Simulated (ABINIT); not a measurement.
This input was run:

```
# Datasets: ground state, then fixed potential
ndtset 2

# Pseudopotentials
pp_dirpath "./"
pseudos "Cu.LDA_PW-JTH.xml, Cl.LDA_PW-JTH.xml"

# Structure
acell 7.3888291473 7.3888291473 12.1320417201
rprim
     1.0000000000     0.0000000000     0.0000000000
    -0.5000000000     0.8660254038     0.0000000000
     0.0000000000     0.0000000000     1.0000000000
ntypat 2
znucl 29 17
natom 4
typat 1 1 2 2
xred
     0.6666666667     0.3333333333     0.5000000000
     0.3333333333     0.6666666667     0.0000000000
     0.6666666667     0.3333333333     0.8850000000
     0.3333333333     0.6666666667     0.3850000000

# Plane-wave basis
ecut 31.0
pawecutdg 53.0

# Exchange and correlation
ixc -208012
usekden 1
pawxcdev 0

# Bands and occupations
occopt 3
tsmear 0.05 eV

# SCF cycle
nstep 100
diemix 0.3
optforces 0
optstress 0

# Output
iomode 3
prtwf 0
prteig 0
prtebands 0
enunit 1
prtden1 1
prtkden1 1

# Dataset 1
kptopt1 1
ngkpt1 7 7 3
nshiftk1 1
shiftk1 0.0 0.0 0.0
nband1 32
tolvrs1 1.0e-7

# Dataset 2: bands along G-M-K-G-A-L-H-A
iscf2 -2
getden2 1
getkden2 1
nband2 38
nbdbuf2 4
tolwfr2 1.0e-11
kptopt2 -7
ndivsm2 5
prteig2 1
kptbounds2
     0.0000000000     0.0000000000     0.0000000000
     0.5000000000     0.0000000000     0.0000000000
     0.3333333333     0.3333333333     0.0000000000
     0.0000000000     0.0000000000     0.0000000000
     0.0000000000     0.0000000000     0.5000000000
     0.5000000000     0.0000000000     0.5000000000
     0.3333333333     0.3333333333     0.5000000000
     0.0000000000     0.0000000000     0.5000000000
```

System: wurtzite CuCl, space group P6_3mc (No. 186), 4 atoms in the cell.

Level of theory: TB-mBJ, JTH PAW LDA v2.0, no spin polarisation, no spin-orbit coupling, 7×7×3 k mesh, 844 eV cutoff; code ABINIT.

What does the calculation give for the electronic structure? The path is Γ–M–K–Γ–A–L–H–A.

A semiconductor. The gap along this path is 1.72 eV and direct: both edges lie at Γ. Two bands meet at the valence-band top at Γ: it is doubly degenerate (spin aside). The next level lies only 0.20 eV lower. The top valence band spans 0.6 eV and the lowest conduction band 3.4 eV. The direct gaps are 4.44 eV at M, 3.25 eV at A and 1.72 eV at Γ.

The constant c of TB-mBJ comes from the pseudo density here, which moves gaps by up to 0.3 eV between sets of potentials. The PAW data sets were made with another functional. The usual form of CuCl is zincblende.

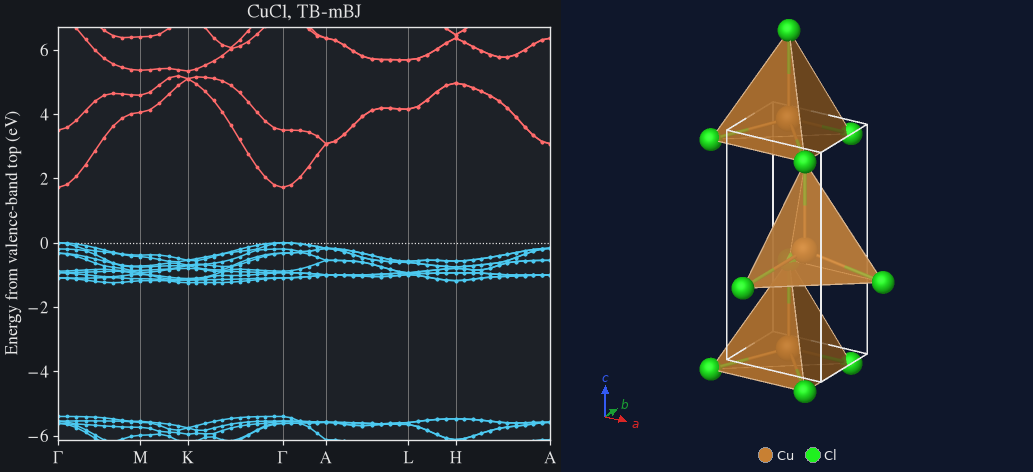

Band structure, beside the structure. Energies are counted from the top of the valence band. The path runs straight from each named point to the next.

A run of the TB-mBJ band structure behind this (4 atoms in its input) needed 4.2 min of wall time on 4 MPI ranks of AMD EPYC 9R45 (Zen 5). The command was `mpirun --bind-to none -np 4 abinit run.abi > log 2>&1`. The host was shared with other jobs, which can slow a run.
